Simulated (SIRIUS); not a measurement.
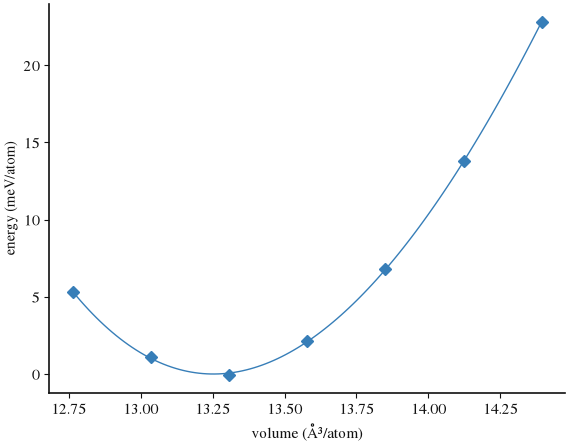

The figure shows the energy against volume for CaF₂, space group Fm-3m (No. 225).

The given structure:
```cif
data_structure
_symmetry_space_group_name_H-M 'P 1'
_symmetry_Int_Tables_number 1
_cell_length_a 3.8622
_cell_length_b 3.8622
_cell_length_c 3.8622
_cell_angle_alpha 60.000
_cell_angle_beta 60.000
_cell_angle_gamma 60.000
_cell_volume 40.74
loop_
_atom_site_label
_atom_site_type_symbol
_atom_site_fract_x
_atom_site_fract_y
_atom_site_fract_z
_atom_site_occupancy
Ca1 Ca 0.00000 0.00000 0.00000 1
F1 F 0.75000 0.75000 0.75000 1
F2 F 0.25000 0.25000 0.25000 1
```

How it was computed, with SIRIUS 7.12.0: all-electron LAPW DFT, no spin polarisation; energies at scaled volumes of the given cell, shape and fractions fixed, counted from the fit's minimum, third-order Birch-Murnaghan fit. Level: PBEsol.

```tsv
setting	value
k mesh	8×8×8
occupations	Fermi–Dirac
smearing width	0.05 eV
potentials	all electron FP LAPW
program settings	basis apw+lo standard, gk cutoff 4.48 1/bohr, pw cutoff 23 1/bohr
```

### What equilibrium volume and bulk modulus follow from the curve?

A third-order Birch–Murnaghan fit gives V0 = 13.25 Å³/atom, B0 = 88 GPa and B′ = 5.0.

Time and hardware: a run of the PBEsol equation of state behind this (3 atoms in its input) needed 7 min of wall time on one thread of AMD EPYC 9R45 (Zen 5). The host was shared with other jobs, which can slow a run.
